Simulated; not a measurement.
NbRh3

```
CELL_PARAMETERS angstrom
3.82729 0.00000 0.00000
0.00000 3.82729 0.00000
0.00000 0.00000 3.82729
ATOMIC_POSITIONS crystal
Nb 0.00000 0.00000 0.00000
Rh 0.00000 0.50000 0.50000
Rh 0.50000 0.00000 0.50000
Rh 0.50000 0.50000 0.00000
```

Space group Pm-3m; changed on purpose from its base cell (volume × 0.97); computed pressure about 9 GPa in this cell; computed without spin polarisation.

Method: DFT r2SCAN, scalar-relativistic, plane waves, PAW.

### What will maps of the valence pseudo-density and electron localisation function show?

Nb–Rh (2.71 Å): ρ at the midpoint is about 0.36 e/Å³; the ELF is about 0.25 at the midpoint; no shared electron pair shows on this line.

### Metal or insulator at this level of theory?

It has no gap at the Fermi level in this calculation.

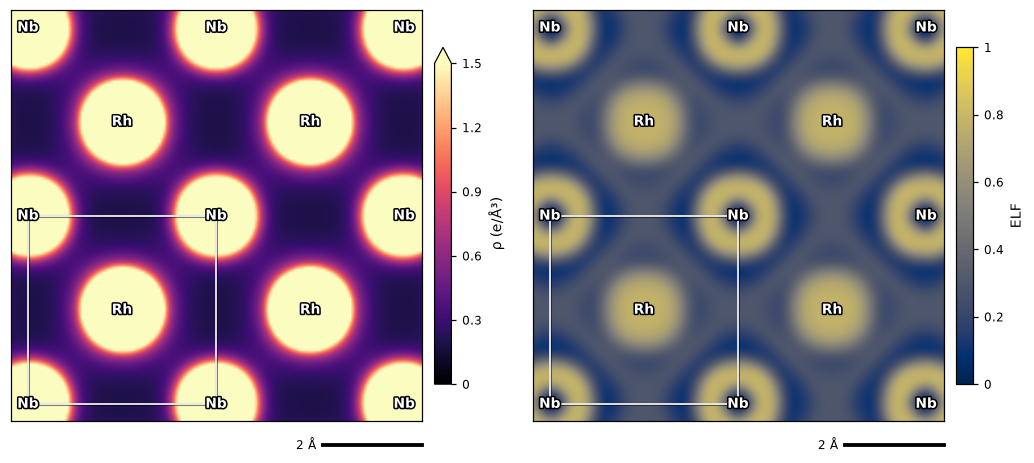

Computed valence pseudo-density and electron localisation function on the (100) plane of the conventional cell, in this order. 

The density is the valence pseudo-density of a PAW calculation; it isn't the true density close to the nuclei.

Timing: the r2SCAN single point behind this (4 atoms in its input) took 23 s on one thread of Arm Neoverse V2. The command was `dft run input.yaml --threads 1 --pin off --max-ram 2560MiB --backend cpu --events-out ev --progress --plain --runs-dir out`. The host was shared, and the program was a development build.
